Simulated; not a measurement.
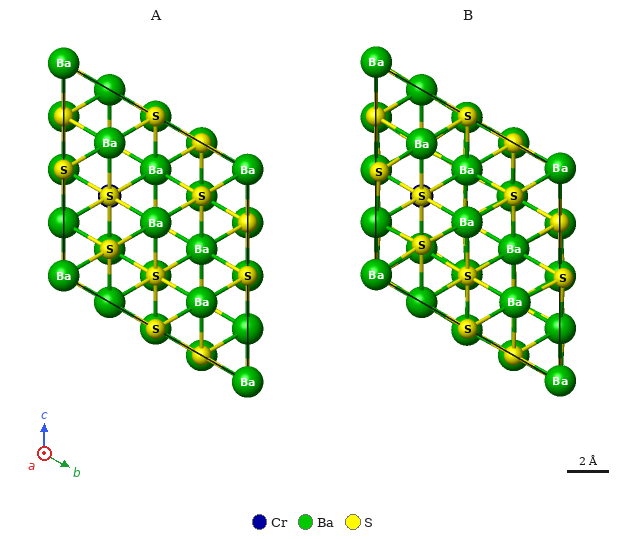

Two geometries of a defect cell of composition Ba15CrS16, drawn at one scale. One is the start of a relaxation, the other its converged end. A ball-and-stick model of the cell of the calculation (origin shifted), seen along the a axis.

Computed with DFT PBE, scalar-relativistic, plane waves, PAW. Set-up: plane-wave cutoff 420 eV; k-point mesh 2 × 2 × 2; occupations gaussian; smearing width 0.01 eV; mesh shifted by (0.5, 0.5, 0.5); collinear spin; atoms relaxed in a fixed cell; force threshold 0.025 eV/Å; at most 45 steps.

Q: Which of the two is the end point?

A: Structure B is the relaxed one. Case: Cr on a Ba site (a), charge +0, atoms relaxed at the host's cell. The energy falls by 0.421 eV per cell of the calculation in 3 accepted moves (4 points after the start). Largest force component: 0.48 eV/Å at the start, 0.0067 eV/Å at the end. 1 step only repeated the SCF at the same geometry. The largest moves, 0.26 Å, are those of S atoms. Largest moves by element: S 0.26 Å, Ba 0.07 Å. Cr stays in place. The lattice vectors keep their values. Among the contacts that change: Ba–S 3.214 → 3.472 Å, Cr–S 3.214 → 2.956 Å, Ba–S 3.214 → 3.261 Å, Ba–S 3.214 → 3.175 Å. Among the angles between lasting bonds that change: Ba–S–Ba 180.0° → 172.4°, S–Ba–S 90.0° → 82.4°, S–Ba–S 90.0° → 94.6°.

Run time: the PBE relaxation behind this (32 atoms in its input) took 2 min of wall time on 4 threads of Arm Neoverse V2, with a peak memory of 3.3 GiB. Launch command: `dft run input.yaml --threads 4 --pin off --max-ram 6144MiB --backend cpu --events-out ev --progress --plain --runs-dir out`. The machine was shared, so the time is rough. The program was a development build.
